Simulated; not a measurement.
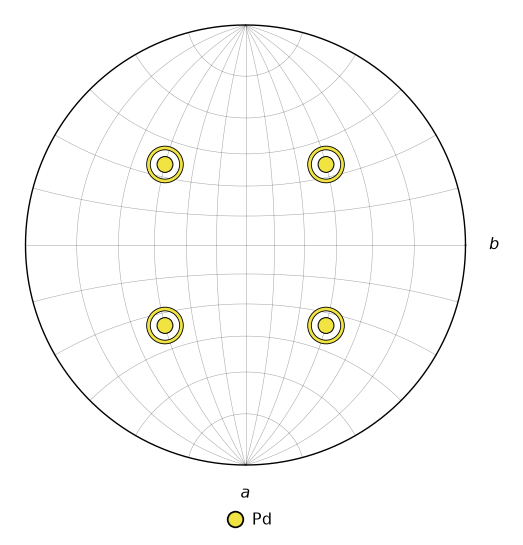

Crystal: CuPd, a calculation's input that goes back to an entry of the Crystallography Open Database (an earlier step may have relaxed or displaced it). Directions from one copper atom at (0, 0, 0) to its bonded neighbours, in stereographic projection down c (filled: above the plane of the page or in it, open: below). All values are computed from the atomic coordinates in the standard setting (tolerance 0.002 Å).

Neighbours are counted up to 2.90 Å for Pd.

```
CELL_PARAMETERS angstrom
2.98800 0.00000 0.00000
0.00000 2.98800 0.00000
0.00000 0.00000 2.98800
ATOMIC_POSITIONS crystal
Cu 0.00000 0.00000 0.00000
Pd 0.50000 0.50000 0.50000
```

Question: How many neighbours are there, and at what angles?

Answer: 8: 8 Pd at 2.59 Å. Angles between bonds: 71° (12×), 109° (12×), 180° (4×).

Question: What is the site's symmetry in the crystal?

Answer: Point group m-3m (Oh), order 48: three fourfold axes, four threefold axes, six twofold axes, nine mirror planes, an inversion centre. In No. 221, Pm-3m this is Wyckoff position 1a.

Cost: a run of the r2SCAN single point behind this (2 atoms in its input) took 15 s of wall time on one thread of Arm Neoverse V2, with a peak memory of 0.43 GiB. The host was shared with other jobs. The program was a development build.
